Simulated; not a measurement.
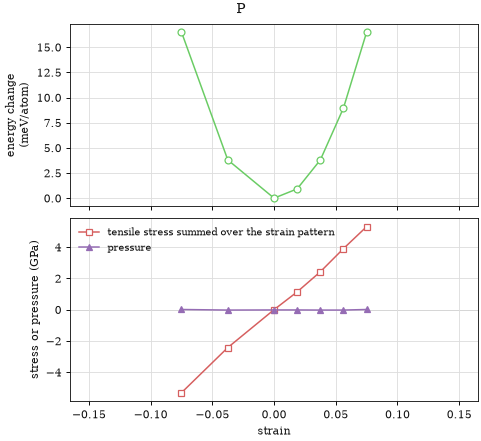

The figure shows the energy change, tensile stress summed over the strain pattern and pressure against strain for P, space group Pm-3m (No. 221).

Starting cell:
```xyz
1
Lattice="2.4073 0.0000 0.0000 0.0000 2.4073 0.0000 0.0000 0.0000 2.4074" Properties=species:S:1:pos:R:3 pbc="T T T"
P     0.0000    0.0000    0.0000
```

Method: homogeneous strain of a crystal along one Voigt pattern with engineering shear, fractional coordinates fixed, by plane-wave density functional theory with PAW datasets, free energies less that of the undisturbed cell, pressure positive in compression; scalar-relativistic. Level: PBE with D3(BJ), no spin polarisation.

```tsv
setting	value
wave cutoff	420 eV
k mesh	24×24×24
occupations	Gaussian
smearing width	0.15 eV
k shift	(0, 0, 0) (mesh steps)
start	relaxed
strain pattern	(0, 0, 0, 0, 0, 1) (xx yy zz yz xz xy with engineering shear)
```

The points at strain −0.1125, −0.0375, 0.075 and 0.15 follow from computed ones by symmetry.

The points at strain −0.1500, −0.1125, 0.0937, 0.1125, 0.1312 and 0.1500 are left out of the plot. What values does the calculation give there?

| strain | energy change (meV/atom) | tensile stress summed over the strain pattern (GPa) | pressure (GPa) |
| --- | --- | --- | --- |
| −0.1500 | 69.47 | −10.5 | 0.627 |
| −0.1125 | 38.62 | −8.2 | 0.231 |
| 0.0937 | 26.32 | 6.8 | 0.095 |
| 0.1125 | 38.62 | 8.2 | 0.231 |
| 0.1312 | 53.06 | 9.4 | 0.407 |
| 0.1500 | 69.47 | 10.5 | 0.627 |

Cost: 9 of the runs behind this (PBE+D3(BJ) single point) took 5.6 to 18 s of wall time each (median 10 s), on one thread of Intel Xeon Platinum 8488C (Sapphire Rapids). Launch command: `dft run input.yaml --threads 1 --pin off --max-ram 2560MiB --backend cpu --events-out ev --progress --plain --runs-dir out`. The hosts were shared, so the times are rough. The program was a development build.
